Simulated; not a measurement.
# Hf3Rh5: one candidate structure

Where does Hf3Rh5 go from the start given, structure reported for this formula (Pbam, No. 55)?

Program: an electronic-structure code. Level of theory: DFT PBE, scalar-relativistic, plane waves, PAW. These are calculated values, not measurements.

## Step 1: The system as given

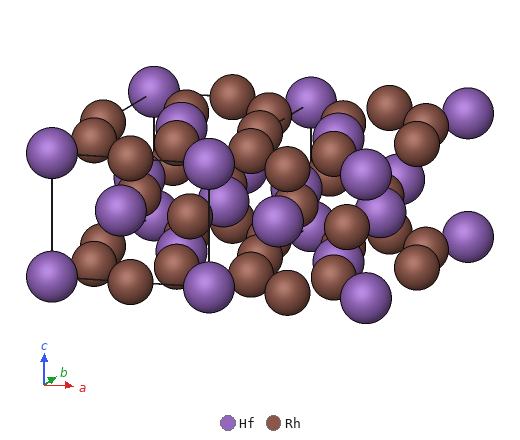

Start, viewed slightly off an axis; hafnium purple, rhodium brown. 2×1×1 cells are drawn. Atoms on the faces are drawn again on the opposite ones.

As a file:

```cif
data_structure
_symmetry_space_group_name_H-M 'P 1'
_symmetry_Int_Tables_number 1
_cell_length_a 5.5800
_cell_length_b 10.7300
_cell_length_c 4.2500
_cell_angle_alpha 90.000
_cell_angle_beta 90.000
_cell_angle_gamma 90.000
_cell_volume 254.46
loop_
_atom_site_label
_atom_site_type_symbol
_atom_site_fract_x
_atom_site_fract_y
_atom_site_fract_z
_atom_site_occupancy
Hf1 Hf 0.00000 0.00000 0.00000 1
Hf2 Hf 0.50000 0.50000 0.00000 1
Hf3 Hf 0.35300 0.13200 0.50000 1
Hf4 Hf 0.64700 0.86800 0.50000 1
Hf5 Hf 0.85300 0.36800 0.50000 1
Hf6 Hf 0.14700 0.63200 0.50000 1
Rh1 Rh 0.30300 0.38300 0.50000 1
Rh2 Rh 0.69700 0.61700 0.50000 1
Rh3 Rh 0.80300 0.11700 0.50000 1
Rh4 Rh 0.19700 0.88300 0.50000 1
Rh5 Rh 0.00000 0.50000 0.00000 1
Rh6 Rh 0.50000 0.00000 0.00000 1
Rh7 Rh 0.11900 0.22900 0.00000 1
Rh8 Rh 0.88100 0.77100 0.00000 1
Rh9 Rh 0.61900 0.27100 0.00000 1
Rh10 Rh 0.38100 0.72900 0.00000 1
```

## Step 2: Probe: one point at the start

input.yaml

```yaml
crystal:
  lattice:
    - [5.58, 0.0, 0.0]
    - [0.0, 10.73, 0.0]
    - [0.0, 0.0, 4.25]
  atoms:
    - { symbol: Hf, position: [0.0, 0.0, 0.0] }
    - { symbol: Hf, position: [0.5, 0.5, 0.0] }
    - { symbol: Hf, position: [0.353, 0.132, 0.5] }
    - { symbol: Hf, position: [0.647, 0.868, 0.5] }
    - { symbol: Hf, position: [0.853, 0.368, 0.5] }
    - { symbol: Hf, position: [0.147, 0.632, 0.5] }
    - { symbol: Rh, position: [0.303, 0.383, 0.5] }
    - { symbol: Rh, position: [0.697, 0.617, 0.5] }
    - { symbol: Rh, position: [0.803, 0.117, 0.5] }
    - { symbol: Rh, position: [0.197, 0.883, 0.5] }
    - { symbol: Rh, position: [0.0, 0.5, 0.0] }
    - { symbol: Rh, position: [0.5, 0.0, 0.0] }
    - { symbol: Rh, position: [0.119, 0.229, 0.0] }
    - { symbol: Rh, position: [0.881, 0.771, 0.0] }
    - { symbol: Rh, position: [0.619, 0.271, 0.0] }
    - { symbol: Rh, position: [0.381, 0.729, 0.0] }
basis:
  ecutwfc: 420
kpoints:
  mp_grid: { grid: [4, 2, 4] }
hamiltonian:
  xc: pbe
scf:
  occupations: { method: gaussian, width: 0.1 }
  lower_state_search: "off"
output:
  forces: true
  stress: true
  eigenvalues: true
```

Launch:

```
> dft run input.yaml --threads 4 --pin off --max-ram 10240MiB --backend cpu --events-out ev --progress --plain --runs-dir out
```

The program printed, shortened:

```text
Warning: RAYON_NUM_THREADS=4 ignored (pool sized by the plan → 4); use --threads N
[...]
Pseudopotentials: kind: paw
Pseudopotential: Hf, paw, valence charge 26, recommended cutoff 420 eV (normal), Hf.paw
Pseudopotential: Rh, paw, valence charge 17, recommended cutoff 420 eV (normal), Rh.paw
Functional definition: PBE
[...]
Crystal: 16 atoms, lattice volume = 254.462 Å³
Basis set: ecut = 420 eV, 4959 PW (Γ), exchange–correlation on 80×144×60 points (8 copies of the dense FFT grid, shifted against one another)
Bands: 196, of which v1, the nominal top of the filled ones, is band 163 counted from 1 (162 counted from 0)
Symmetry: 8 space group operations
Space group: Pbam (ITA 55), of the structure as read, at distance tolerance 6.3e-5 Å
k-points: 18 of 32
[...]
SCF iter   1: F=—  HF=-158369.762601 eV  |F-HF|=—  |Δ(HF+E_count)|=         —  Δρ=7.46e-3  dr2=9.88e-2  ethr=1.77e-3  ⟨swp⟩=5.0  Hψ=10396  notcnv=0  defer=69
[...]
SCF iter   8: F=-158369.758988 eV  HF=-158369.758988 eV  |F-HF|=5.86e-8  |Δ(HF+E_count)|=   6.23e-9  Δρ=5.20e-6  dr2=6.91e-8  ethr=3.07e-11  ⟨swp⟩=8.5  Hψ=15165  notcnv=0
[...]
SCF converged after 8 iterations
Free energy (F): -158369.758988 eV
[...]
E sigma→0 (E₀):  -158369.742794 eV
Entropy (-TS):   -0.032388 eV (-2.024 meV/atom)
Fermi energy:    22.579114 eV
[...]
--- Forces (eV/Å), atoms counted from 1 ---
  atom   1  Hf     0.00000000     0.00000000     0.00000000
  atom   2  Hf     0.00000000     0.00000000     0.00000000
  atom   3  Hf    -0.92831447     1.23060387     0.00000000
  atom   4  Hf     0.92831447    -1.23060387     0.00000000
  atom   5  Hf    -0.92831447    -1.23060387     0.00000000
  atom   6  Hf     0.92831447     1.23060387     0.00000000
  atom   7  Rh     1.21608940     0.46203476     0.00000000
  atom   8  Rh    -1.21608940    -0.46203476     0.00000000
[...]
--- Stress (GPa, compression-positive) ---
       10.631914       0.000000       0.000000
        0.000000       9.107625       0.000000
        0.000000       0.000000      10.839922
  P = ⅓ Tr σ = 10.1932 GPa (101.932 kbar)
--- Band table (eV; the first three rows and the last of 18) ---
[...]
```

It took 26 s on 4 threads of AMD EPYC 7R43 (Zen 3), shared host; peak memory 1.6 GiB.

Read-out: pressure 10.2 GPa, largest force 1.54 eV/Å, gap on this mesh none (metal). Stress or forces are large, so a loose relaxation on a coarse mesh comes first.

## Step 3: Rough relaxation on the coarse mesh

Changes to input.yaml since step 2:

```diff
@@ -35 +35,6 @@
   eigenvalues: true
+relax:
+  adjacent_minimum: "off"
+  f_tol: 0.04
+  max_steps: 70
+  cell: { stress_tol: 0.4 }
```

Launch:

```
> dft run input.yaml --threads 4 --pin off --max-ram 10240MiB --backend cpu --events-out ev --progress --plain --runs-dir out
```

The program printed:

```text
Warning: RAYON_NUM_THREADS=4 ignored (pool sized by the plan → 4); use --threads N
Engine: dft, x86_64-unknown-linux-gnu
[... 4 set-up lines as earlier in the session ...]
  parameter kappa = 0.804
  parameter beta = 0.06672455060314922
  exchange = pbe_x(kappa = kappa, mu = beta*pi^2/3)
  correlation = pbe_c(beta = beta)
Crystal: 16 atoms, lattice volume = 254.462 Å³
Basis set: ecut = 420 eV, 4959 PW (Γ), exchange–correlation on 80×144×60 points (8 copies of the dense FFT grid, shifted against one another)
Bands: 196, of which v1, the nominal top of the filled ones, is band 163 counted from 1 (162 counted from 0)
[... 2 set-up lines as earlier in the session ...]
k-points: 18 of 32
Non-local potential: Hf, projectors of the file, l = 0: 3, l = 1: 2, l = 2: 2, l = 3: 3
Non-local potential: Rh, projectors of the file, l = 0: 3, l = 1: 2, l = 2: 2, l = 3: 1
PAW form: soft (Blöchl's): semilocal exchange-correlation on the pseudo side does not see the compensation charge
PAW one-centre angular grid: Hf, 590 points (default); XC on 64 Gauss nodes
PAW one-centre angular grid: Rh, 590 points (default); XC on 64 Gauss nodes
Initial density: superposition of atomic densities (neutral atoms: chi_scale 0, normalization atom), corrected by the library's trained network
Initial wavefunctions: pseudopotential atomic-orbital guess
Functional: x = pbe(κ = 0.804, μ = 0.2195149727645171), c = pbe(β = 0.06672455060314922)
SCF iter   1: F=—  HF=-158369.762601 eV  |F-HF|=—  |Δ(HF+E_count)|=         —  Δρ=7.46e-3  dr2=9.88e-2  ethr=1.77e-3  ⟨swp⟩=5.0  Hψ=10396  notcnv=0  defer=70
preconditioner: auto → Kerker (q_TF=auto, 2.843 Å⁻¹)  [metal: Δε(μ)=0.064 eV  Ē_g=13.429 eV  σ=0.100 eV  W_gap=0.35  n_scr=94 (ndim 8)  ℏωp=35.6 eV  f_vac=0.000  D(μ)=6.01/eV (n_scr^D=38)]
SCF iter   2: F=—  HF=-158369.762826 eV  |F-HF|=—  |Δ(HF+E_count)|=   2.25e-4  Δρ=3.62e-3  dr2=2.97e-2  ethr=3.03e-5  ⟨swp⟩=2.0  Hψ=4766  notcnv=0  defer=147
SCF iter   3: F=—  HF=-158369.759045 eV  |F-HF|=—  |Δ(HF+E_count)|=   3.78e-3  Δρ=6.74e-4  dr2=2.13e-3  ethr=9.12e-6  ⟨swp⟩=2.0  Hψ=4075  notcnv=0  defer=147
SCF iter   4: F=—  HF=-158369.758911 eV  |F-HF|=—  |Δ(HF+E_count)|=   1.34e-4  Δρ=2.81e-4  dr2=2.01e-4  ethr=6.54e-7  ⟨swp⟩=2.0  Hψ=5723  notcnv=0  defer=147
SCF iter   5: F=—  HF=-158369.758717 eV  |F-HF|=—  |Δ(HF+E_count)|=   1.93e-4  Δρ=1.14e-4  dr2=3.67e-5  ethr=6.15e-8  ⟨swp⟩=3.0  Hψ=5975  notcnv=0  defer=147
SCF iter   6: F=—  HF=-158369.758988 eV  |F-HF|=—  |Δ(HF+E_count)|=   2.71e-4  Δρ=6.23e-5  dr2=7.13e-6  ethr=1.13e-8  ⟨swp⟩=2.0  Hψ=5733  notcnv=0  defer=147
SCF iter   7: F=—  HF=-158369.758988 eV  |F-HF|=—  |Δ(HF+E_count)|=   6.67e-8  Δρ=1.30e-5  dr2=3.85e-7  ethr=2.19e-9  ⟨swp⟩=2.0  Hψ=4159  notcnv=0  defer=147
SCF iter   8: F=-158369.758988 eV  HF=-158369.758988 eV  |F-HF|=5.87e-8  |Δ(HF+E_count)|=   6.29e-9  Δρ=5.20e-6  dr2=6.91e-8  ethr=3.07e-11  ⟨swp⟩=8.5  Hψ=15165  notcnv=0
SCF 1 converged in 8 iterations: F = -158369.758988 eV  dr2 = 6.91e-8
relax step   1: F+E_penalty+E_count = -158369.75898831 eV  Δ(F+E_penalty+E_count) = +0.000e0 eV  max|allowed force component| = 1.231e0 eV/Å  Δτ_max = 0.0000 Å  P = +10.193 GPa  Ω = 254.462 Å³  (8 SCF iters, dr2 threshold 1.00e-7 eV, accepted)
[... 16 lines left out ...]
relax step   2: F+E_penalty+E_count = -158370.51001800 eV  Δ(F+E_penalty+E_count) = -7.510e-1 eV  max|allowed force component| = 3.112e-1 eV/Å  Δτ_max = 0.1878 Å  P = -8.997 GPa  Ω = 278.971 Å³  energy of the carried Pulay correction = -1.547e-2 eV  (10 SCF iters, dr2 threshold 1.60e-6 eV, accepted)
[... 13 lines left out ...]
relax step   3: F+E_penalty+E_count = -158370.99687372 eV  Δ(F+E_penalty+E_count) = -4.869e-1 eV  max|allowed force component| = 1.850e-1 eV/Å  Δτ_max = 0.0573 Å  P = -1.878 GPa  Ω = 266.740 Å³  energy of the carried Pulay correction = -7.931e-3 eV  (8 SCF iters, dr2 threshold 1.60e-6 eV, accepted)
[... 12 lines left out ...]
relax step   4: F+E_penalty+E_count = -158371.04837080 eV  Δ(F+E_penalty+E_count) = -5.150e-2 eV  max|allowed force component| = 5.164e-2 eV/Å  Δτ_max = 0.0271 Å  P = +0.139 GPa  Ω = 263.682 Å³  energy of the carried Pulay correction = -5.991e-3 eV  (7 SCF iters, dr2 threshold 1.60e-6 eV, accepted)
[... 12 lines left out ...]
relax step   5: F+E_penalty+E_count = -158371.05230489 eV  Δ(F+E_penalty+E_count) = -3.934e-3 eV  max|allowed force component| = 2.913e-2 eV/Å  Δτ_max = 0.0334 Å  P = -0.073 GPa  Ω = 263.772 Å³  energy of the carried Pulay correction = -6.048e-3 eV  (7 SCF iters, dr2 threshold 1.21e-6 eV, accepted)
[... 12 lines left out ...]
relax step   6: F+E_penalty+E_count = -158371.05789874 eV  Δ(F+E_penalty+E_count) = -5.594e-3 eV  max|allowed force component| = 2.923e-2 eV/Å  Δτ_max = 0.0000 Å  P = -0.087 GPa  Ω = 263.772 Å³  stress off target by 1.66e-1 GPa  SCF on the basis re-selected at this cell (its energy is not comparable with the rows above)  (6 SCF iters)
basis re-selected at this cell: Δ(F+E_penalty+E_count) = -5.594e-3 eV, ΔP = -0.014 GPa vs the last step (what re-selecting the basis moved, of the pressure what is left beyond the Pulay correction that the steps carried, after the strain that the cell walked since its last selection, with what the two solves' SCF thresholds leave and, on support functions, any second-order correction that the steps lacked; it is no measure of the basis error at this ecutwfc). The dense FFT grid was sized anew with the basis: this SCF ran on 40×75×30 points, the steps before it on 40×72×30, so part of this shift can come from that change (see relax.cell in the input reference). This SCF's stress stands 1.66e-1 GPa from its target on what of the cell is left free (relax.cell.stress_tol is 4.00e-1 GPa) and its largest allowed force component is 2.92e-2 eV/Å (relax.f_tol is 4.00e-2 eV/Å): within both
SCF converged after 6 iterations
Free energy (F): -158371.057899 eV
Harris-Foulkes:  -158371.057899 eV  (|F-HF|=2.18e-9)
Internal energy: -158371.011827 eV  (E = F + TS)
E sigma→0 (E₀):  -158371.034863 eV
Entropy (-TS):   -0.046072 eV (-2.879 meV/atom)
Fermi energy:    21.596690 eV
--- Per-component energies (eV) ---
  E_band       = -430.442293
  E_kinetic    = 8291.993657
  E_local      = -45408.180933  (includes V_loc(G=0)·N_el)
  E_nonlocal   = -3906.431020
  E_hartree    = 19590.342597
  E_xc         = -4026.782843
  E_vxc        = -4391.901815  (∫ρ·V_xc dr)
  E_paw        = -77445.763939  (= ΣΔE_a)
  E_vpaw       = 5803.383298  (= ΣTr[D̂ρ^β])
  E_aug_tail   = 0.008839  (compensation charges beyond the density's cutoff)
  E_ewald      = -55466.198185
  E_smearing   = -0.046072  (= −TS)
  E_closure    = 0.000000  (closes the sum)
  Σ components = -158371.057899   (vs F -158371.057899, Δ=0.00e0)
--- Forces (eV/Å), atoms counted from 1 ---
  atom   1  Hf     0.00000000     0.00000000     0.00000000
  atom   2  Hf     0.00000000     0.00000000     0.00000000
  atom   3  Hf     0.02923458     0.02229784     0.00000000
  atom   4  Hf    -0.02923458    -0.02229784     0.00000000
  atom   5  Hf     0.02923458    -0.02229784     0.00000000
  atom   6  Hf    -0.02923458     0.02229784     0.00000000
  atom   7  Rh     0.01853760     0.02860782     0.00000000
  atom   8  Rh    -0.01853760    -0.02860782     0.00000000
  atom   9  Rh     0.01853760    -0.02860782     0.00000000
  atom  10  Rh    -0.01853760     0.02860782     0.00000000
  atom  11  Rh     0.00000000     0.00000000     0.00000000
  atom  12  Rh     0.00000000     0.00000000     0.00000000
  atom  13  Rh    -0.00359434    -0.02144968     0.00000000
  atom  14  Rh     0.00359434     0.02144968     0.00000000
  atom  15  Rh    -0.00359434     0.02144968     0.00000000
  atom  16  Rh     0.00359434    -0.02144968     0.00000000
  max |Σ_I F_I| component: 1.21e-17 eV/Å
--- Stress (GPa, compression-positive) ---
       -0.166471       0.000000       0.000000
        0.000000      -0.117593       0.000000
        0.000000       0.000000       0.024356
  P = ⅓ Tr σ = -0.0866 GPa (-0.866 kbar)
--- Band table (eV; the first three rows and the last of 18) ---
  k-point 0: bands = ["-56.5984", "-56.5975", "-56.5930", "-56.5923", "-56.5825", "-56.5824", "-56.4785", "-56.4782", "-56.4575", "-56.4573", "-40.3496", "-40.3481", "-40.3471", "-40.3452", "-40.1379", "-40.1379", "-24.5894", "-24.5856", "-24.5776", "-24.5743", "-24.5613", "-24.5508", "-24.5457", "-24.5436", "-24.5421", "-24.5413", "-24.5396", "-24.5261", "-24.5100", "-24.4922", "-24.4888", "-24.4668", "-24.4654", "-24.4608", "-24.4551", "-24.4282", "-24.4063", "-24.4058", "-24.3899", "-24.3890", "-24.3810", "-24.3809", "-24.3343", "-24.3338", "-24.1967", "-24.1967", "-9.1078", "-9.0922", "-9.0671", "-9.0658", "-9.0512", "-9.0417", "-9.0372", "-9.0250", "-9.0172", "-8.9985", "-8.9892", "-8.9828", "-8.8409", "-8.8391", "-8.8215", "-8.8204", "-8.8151", "-8.8131", "9.6957", "9.6961", "9.6963", "9.6974", "9.6982", "9.6985", "9.6989", "9.6990", "9.6992", "9.7004", "9.7015", "9.7026", "9.7031", "9.7047", "9.7066", "9.7067", "9.7071", "9.7089", "9.7090", "9.7094", "9.7106", "9.7112", "9.7126", "9.7128", "9.7136", "9.7140", "9.7146", "9.7170", "9.9180", "9.9181", "9.9182", "9.9183", "9.9270", "9.9272", "9.9281", "9.9289", "9.9338", "9.9343", "9.9446", "9.9450", "9.9505", "9.9506", "14.0943", "15.6396", "15.7518", "16.5834", "16.6623", "16.7246", "17.1151", "17.1188", "17.3752", "17.4078", "17.4130", "17.5488", "17.6819", "17.7275", "17.7587", "17.7745", "17.8086", "17.9128", "17.9509", "18.0437", "18.1640", "18.1961", "18.2731", "18.6156", "18.6687", "18.7697", "18.7754", "18.7960", "18.8198", "19.0935", "19.1001", "19.1206", "19.1291", "19.1681", "19.3304", "19.4829", "19.6183", "19.7044", "19.7235", "19.7441", "20.0163", "20.0169", "20.0239", "20.0539", "20.0887", "20.2158", "20.2502", "20.2839", "20.7224", "20.8001", "20.9069", "21.2678", "21.2750", "21.3524", "21.5001", "21.5170", "21.6092", "21.6722", "21.9449", "22.5372", "23.0829", "23.1298", "23.5320", "23.6053", "23.6348", "23.7050", "23.7713", "23.7890", "23.9083", "23.9359", "24.1290", "24.4835", "24.5012", "25.2201", "25.2356", "25.5095", "25.5802", "25.6532", "25.7577", "25.7767", "25.8495", "25.8654", "26.6087", "26.7316", "27.0333", "27.0659", "27.1191", "27.1343", "27.1624", "27.7858"]
[... 3 lines left out ...]
--- Relaxed structure (5 steps of the walk, 5 accepted, 1 SCFs on fresh bases) ---
  F+E_penalty+E_count = -158371.05789874 eV   max|allowed force component| = 2.923e-2 eV/Å   (the final SCF, on the basis selected at the relaxed cell)
  cell:  # Å, volume = 263.7718 Å³
    - [5.6065065103921095, 0.0, 0.0]
    - [0.0, 10.908195392299518, 0.0]
    - [0.0, 0.0, 4.313036048562666]
  atoms:
    - { symbol: Hf, position: [-2.331617575237644e-19, 6.062640293488375e-20, 0.0] }
    - { symbol: Hf, position: [0.5, 0.5, 0.0] }
    - { symbol: Hf, position: [0.342338841601427, 0.14500114727614982, 0.5] }
    - { symbol: Hf, position: [0.6576611583985729, 0.8549988527238501, 0.5] }
    - { symbol: Hf, position: [0.842338841601427, 0.3549988527238502, 0.5] }
    - { symbol: Hf, position: [0.15766115839857292, 0.6450011472761499, 0.5] }
    - { symbol: Rh, position: [0.3183759117427601, 0.3919776851482475, 0.5] }
    - { symbol: Rh, position: [0.6816240882572399, 0.6080223148517525, 0.5] }
    - { symbol: Rh, position: [0.8183759117427603, 0.1080223148517525, 0.5] }
    - { symbol: Rh, position: [0.18162408825723989, 0.8919776851482476, 0.5] }
    - { symbol: Rh, position: [-2.331617575237644e-19, 0.5, 0.0] }
    - { symbol: Rh, position: [0.5, 6.062640293488375e-20, 0.0] }
    - { symbol: Rh, position: [0.10010159035240843, 0.24356697681957798, 0.0] }
    - { symbol: Rh, position: [0.8998984096475916, 0.7564330231804219, 0.0] }
    - { symbol: Rh, position: [0.6001015903524085, 0.25643302318042205, 0.0] }
    - { symbol: Rh, position: [0.3998984096475916, 0.743566976819578, 0.0] }
```

Wall time 3.4 min (4 threads of AMD EPYC 7R43 (Zen 3), shared host); peak memory 1.7 GiB.

Relaxation path:

| step | energy from step 1 (eV/cell) | largest force component (eV/Å) | pressure (GPa) | volume (Å³) |
| --- | --- | --- | --- | --- |
| 1 | 0.0000 | 1.2306 | 10.19 | 254.46 |
| 2 | -0.7510 | 0.3112 | -9.00 | 278.97 |
| 3 | -1.2379 | 0.1850 | -1.88 | 266.74 |
| 4 | -1.2894 | 0.0516 | 0.14 | 263.68 |
| 5 | -1.2933 | 0.0291 | -0.07 | 263.77 |
| 6 | -1.2989 | 0.0292 | -0.09 | 263.77 |

Step 1 is the start. Step 6 repeats the geometry before it on a plane-wave basis chosen anew for that cell, so its energy need not be comparable with the rows above.

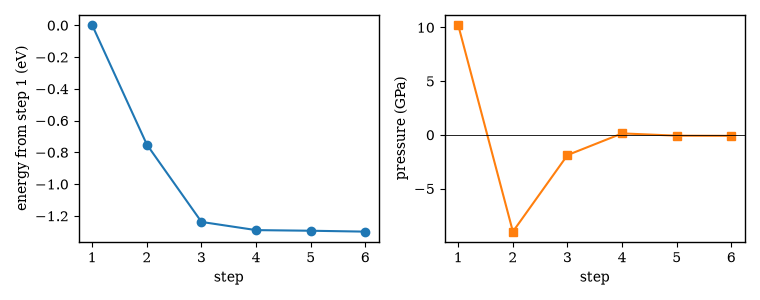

Energy and pressure along the relaxation.

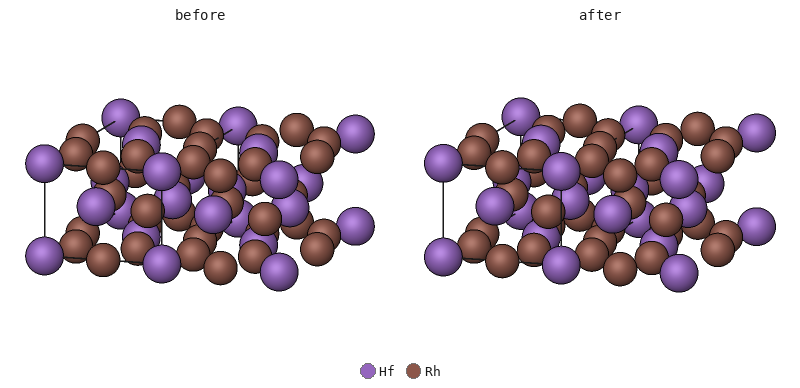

The structure before (left) and after (right) the relaxation, drawn at the same scale.

|  | before | after | change |
| --- | --- | --- | --- |
| a (Å) | 5.580 | 5.607 | +0.5 % |
| b (Å) | 10.730 | 10.908 | +1.7 % |
| c (Å) | 4.250 | 4.313 | +1.5 % |
| volume (Å³/atom) | 15.90 | 16.49 | +3.7 % |
| shortest distance (Å) | 2.516 | 2.660 | +5.7 % |
| space group (0.01 Å) | Pbam | Pbam | same |

Forces and stress were held to the start's 8 operations: a distortion of lower symmetry was not tested.

[end of part 1 of 2]
